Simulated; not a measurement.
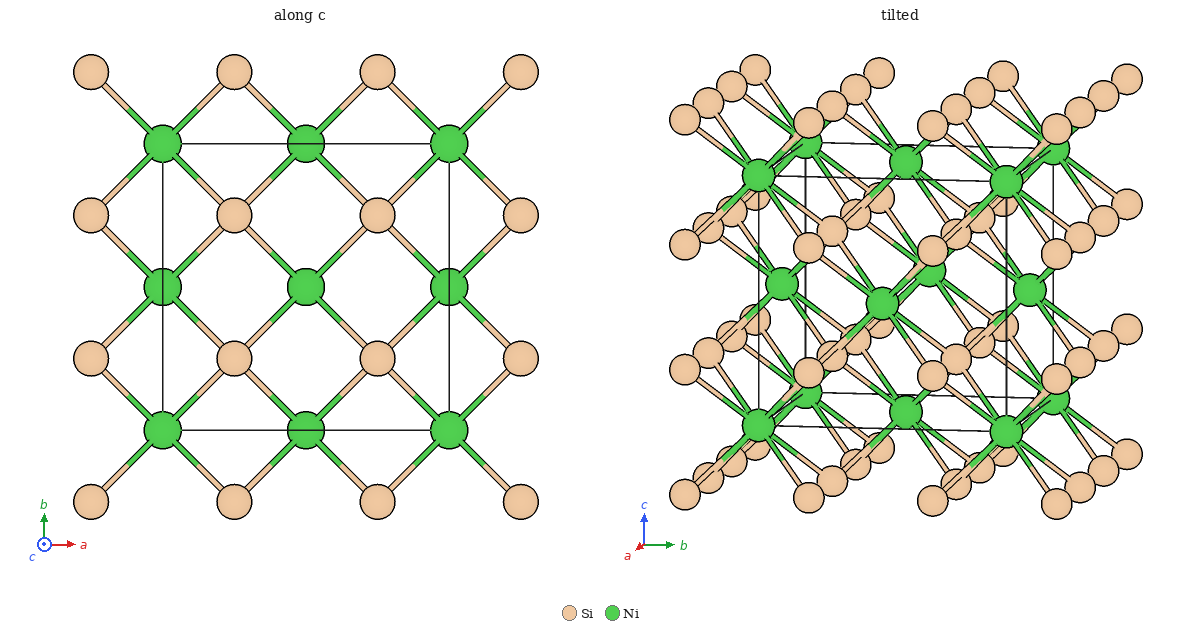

An orthographic ball-and-stick view of the structure, along the c axis and slightly off an axis. The parallelepiped is the conventional unit cell. Some atoms of the next cells are drawn as well.

Si2Ni, space group Fm-3m (No. 225), a = 5.34 Å, b = 5.34 Å, c = 5.34 Å, α = 90.00°, β = 90.00°, γ = 90.00°.

The numbers come from an electronic-structure code, DFT PBE, scalar-relativistic, plane waves, PAW, using wavefunction cutoff 420 eV, k-points about 0.15 Å⁻¹ apart, Gaussian smearing of 0.1 eV, no spin polarisation (a spin-restricted run, not always the ground state).

### Classify it as metallic or gapped, with the value.

A metal: bands cross the Fermi level.

### Which way would the volume go on relaxing?

The computed pressure is 10.3 GPa (compressed: it would expand).

The cell started as a structure as deposited in the Crystallography Open Database. The cell was then strained or its atoms displaced on purpose. An electronic-structure calculation with the program was run on it.

At this level of theory the run's own cell isn't at rest (compressed, at 10 GPa), so its distances can differ from those at equilibrium, the more so the softer the solid.

Cost: a run of the PBE single point behind this (3 atoms in its input) took 3.2 s of wall time on one thread of Arm Neoverse V2. The command was `dft run input.yaml --threads 1 --pin off --max-ram 2560MiB --backend cpu --events-out ev --progress --plain --runs-dir out`. The host was shared with other jobs. The program was a development build.
